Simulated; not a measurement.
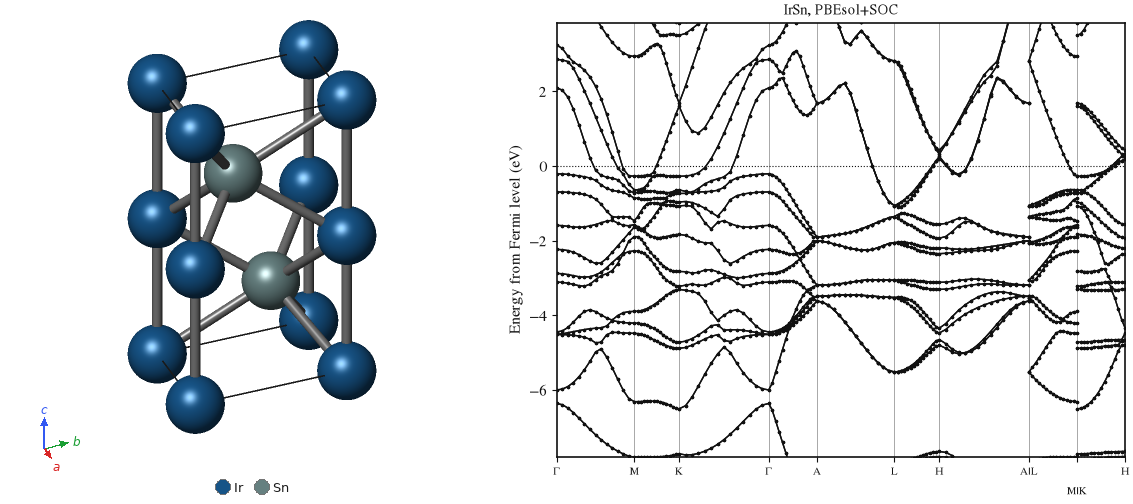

Band structure, beside the structure. Energies are counted from the Fermi level.

System: NiAs-type IrSn, space group P6_3/mmc (No. 194), 4 atoms in the cell.

```cif
data_structure
_symmetry_space_group_name_H-M 'P6_3/mmc'
_symmetry_Int_Tables_number 194
_cell_length_a 3.9800
_cell_length_b 3.9800
_cell_length_c 5.5560
_cell_angle_alpha 90.000
_cell_angle_beta 90.000
_cell_angle_gamma 120.000
_cell_volume 76.22
loop_
_atom_site_label
_atom_site_type_symbol
_atom_site_symmetry_multiplicity
_atom_site_Wyckoff_symbol
_atom_site_fract_x
_atom_site_fract_y
_atom_site_fract_z
_atom_site_occupancy
Ir1 Ir 2 a 0.00000 0.00000 0.50000 1
Sn1 Sn 2 c 0.66667 0.33333 0.75000 1
```

Computed with an electronic-structure code: PBEsol, built-in PAW, spin-orbit coupling, no magnetisation, 8×8×5 k mesh, 420 eV cutoff, Fermi-Dirac smearing of 0.05 eV.

### Metal, semiconductor or insulator?

A metal: 6 spinor bands cross the Fermi level along this path (the two partners of a degenerate pair count as two).

### On which lines of the path do bands cross the Fermi level?

Bands cross the Fermi level on Γ–M, M–K, K–Γ, A–L, L–H, H–A, L–M and K–H, and not on Γ–A.

### Which levels at K lie nearest to the Fermi level?

At K the nearest levels lie 0.28 eV below and 1.59 eV above the Fermi level.

The PAW data sets were made with another functional.

Time and hardware: the PBEsol band structure with spin-orbit coupling behind this (4 atoms in its input) needed 72 s of wall time on 2 threads of Arm Neoverse V2, with a peak memory of 0.9 GiB. The command was `dft run input.yaml --threads 2 --pin off --max-ram 5632MiB --backend cpu --events-out ev --progress --plain --runs-dir out`. The host was shared with other jobs. The program was a development build.
